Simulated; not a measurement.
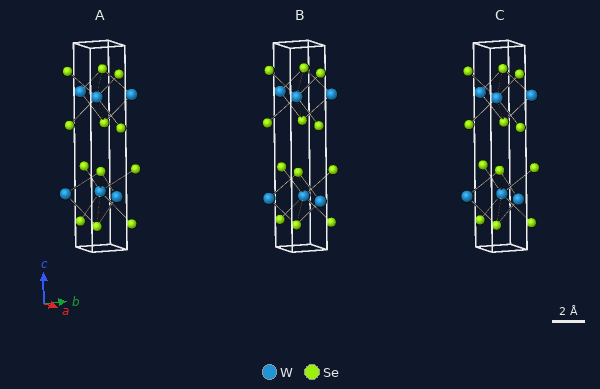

3 geometries from one relaxation of crystalline WSe$_{2}$ (set up in P1), in shuffled order. A ball-and-stick model of the cell of the calculation, reduced to other axes, seen slightly off an axis. Lengths and directions refer to the drawn axes.

Case: all atoms moved at random, sigma 0.15 Å for each component, cell strained at random, sigma 0.03; relaxed back.

Computed with an electronic-structure code, DFT PBEsol, scalar-relativistic, plane waves, PAW. Settings: plane-wave cutoff 420 eV; k-point mesh 12 × 12 × 2; occupations gaussian; smearing width 0.05 eV; no spin polarisation; atoms relaxed in a fixed cell; force threshold 0.01 eV/Å; at most 80 steps.

Q: Order the frames from highest to lowest energy.

A: A, C, B. They are steps 0, 1, 5, at +2.936 eV per cell of the calculation, +0.552 eV per cell of the calculation relative to the last. The atom that moves furthest is a W atom (0.42 Å roughly along [0 3 −1]). Largest moves by element: W 0.42 Å, Se 0.23 Å. The lattice vectors keep their values. Among the contacts that change: Se–W 3.020 → 2.541 Å, Se–W 2.212 → 2.522 Å, Se–W 2.209 → 2.487 Å, Se–W 2.719 → 2.517 Å. Bond angles that change, for instance: Se–W–Se 147.9° → 133.8°, W–Se–W 90.3° → 77.4°, Se–W–Se 90.3° → 77.4°. The space group (tolerance 0.01 Å) goes from P1 (No. 1) to P-1 (No. 2). The energy falls by 2.936 eV per cell of the calculation in 4 accepted moves (5 points after the start). The largest force component goes from 9.8 to 0.0043 eV/Å. 1 step only repeated the SCF at the same geometry. The run took 9.3 min on 1 thread of Arm Neoverse V1, on a shared host, peak memory 0.9 GiB.

Limits of the set-up: without a dispersion correction the spacing of layers or molecules that only dispersion holds together is unreliable.
